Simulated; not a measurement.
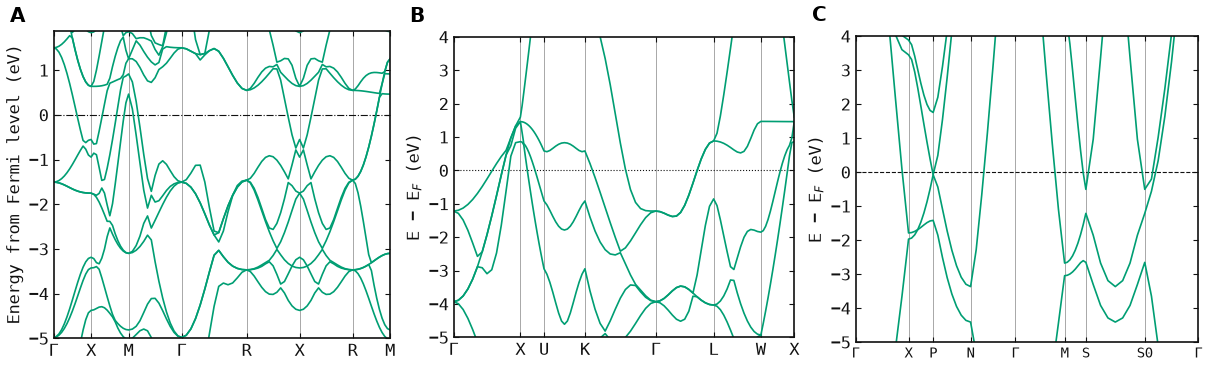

Three computed band structures (energies from the Fermi level, put mid-gap where there is a gap).

Q: Match each plot to its system.
1. In, space group I4/mmm, 1 atom in the cell; LDA, the program
2. TiRu, space group Pm-3m (No. 221), 2 atoms in the cell; PBEsol, the program
3. Ir, space group Fm-3m, 1 atom in the cell; PBEsol, the program

A: A is 2 (TiRu: metal, path Γ–X–M–Γ–R–X–R–M); B is 3 (Ir: metal, path Γ–X–U–K–Γ–L–W–X); C is 1 (In: metal, path Γ–X–P–N–Γ–M–S–S0–Γ).

Run times: 3 timed runs behind this took 11 to 32 s of wall time each, on one thread of Arm Neoverse V2. The hosts were shared, so the times are rough. The program was a development build.
